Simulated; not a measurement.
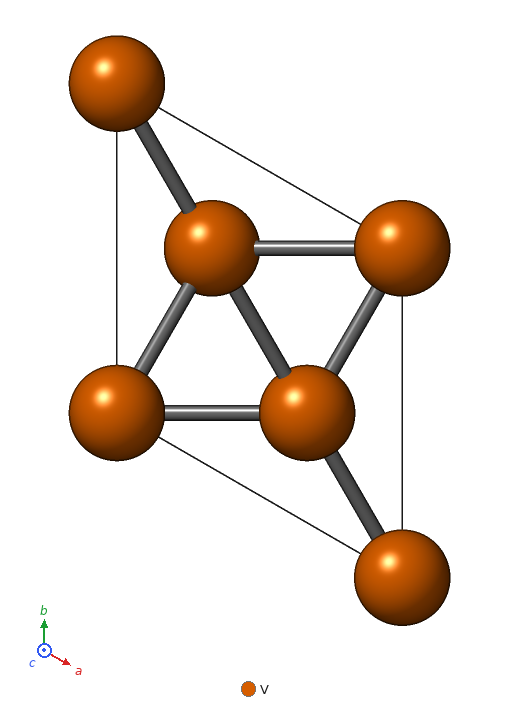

Structure drawing (ball-and-stick), viewed along the c axis. The lines enclose the conventional unit cell; boundary atoms appear with their images.

The cell is given by a = 4.22 Å, b = 4.22 Å, c = 2.70 Å, α = 90.00°, β = 90.00°, γ = 120.00°.

The composition is V.

To which lattice type does it belong?

Answer. Rhombohedral (trigonal R) lattice; the crystal system is trigonal.

Describe the bonded network.

Answer. The bonds build a three-dimensional framework.

Starting structure: a measured structure from the Crystallography Open Database. The cell was then strained or its atoms displaced on purpose. It was run through an electronic-structure code as a DFT input.

At this level of theory the cell isn't at rest (stretched, at -12 GPa), so its distances can differ from those at equilibrium, the more so the softer the solid.

The run behind this took 72 s (wall time) on one thread of Intel Xeon Platinum 8488C (Sapphire Rapids), with a peak memory of 0.88 GiB. The host was shared with other jobs. The program was a development build.
